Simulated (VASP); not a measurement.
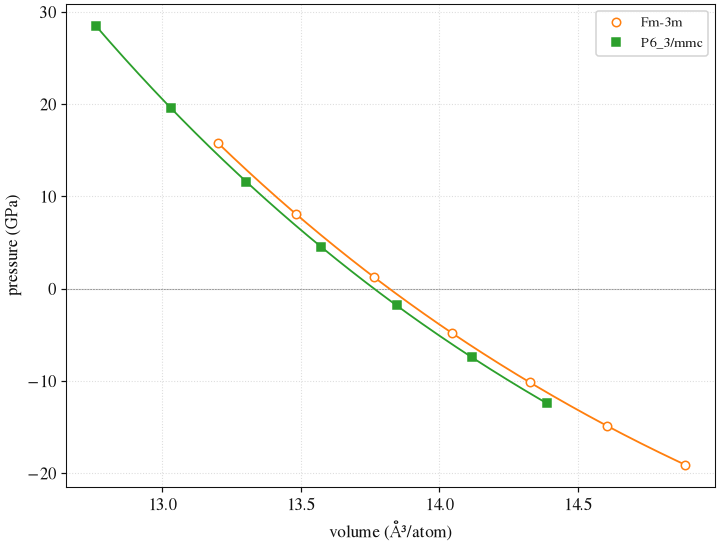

Method: plane-wave DFT, no spin polarisation; energies at scaled volumes of the given cell, shape and fractions fixed, counted from the fit's minimum, third-order Birch-Murnaghan fit (VASP 6.6.1). Level: PBE.

- occupations: Fermi–Dirac
- smearing width: 0.05 eV
- potentials: VASP PAW PBE potentials, recommended
- wave cutoff: 520 eV

Pressure against volume, with one curve for each structure, for Ru.

Settings that differ: Fm-3m: k mesh 12×12×12; P6_3/mmc: k mesh 11×11×6.

The fitted equilibrium volumes, smallest first, are P6_3/mmc 13.770, Fm-3m 13.825 Å³/atom. The fitted bulk moduli, smallest first, are Fm-3m 307.7, P6_3/mmc 312.3 GPa. For Fm-3m, the pressure falls from 15.74 GPa at volume 13.20 Å³/atom to −19.11 GPa at 14.89 Å³/atom, and changes sign near 13.82 Å³/atom. For P6_3/mmc, the pressure falls from 28.50 GPa at volume 12.76 Å³/atom to −12.45 GPa at 14.39 Å³/atom, and changes sign near 13.77 Å³/atom.

Wall times: PBE single point (2 runs), 8 to 13 s each; PBE equation of state (14 runs), 7.8 s to 1.9 min each. They ran on one MPI rank of AMD EPYC 9R45 (Zen 5) or Intel Xeon Platinum 8488C (Sapphire Rapids). This isn't a like-for-like benchmark. The hosts were shared with other jobs.
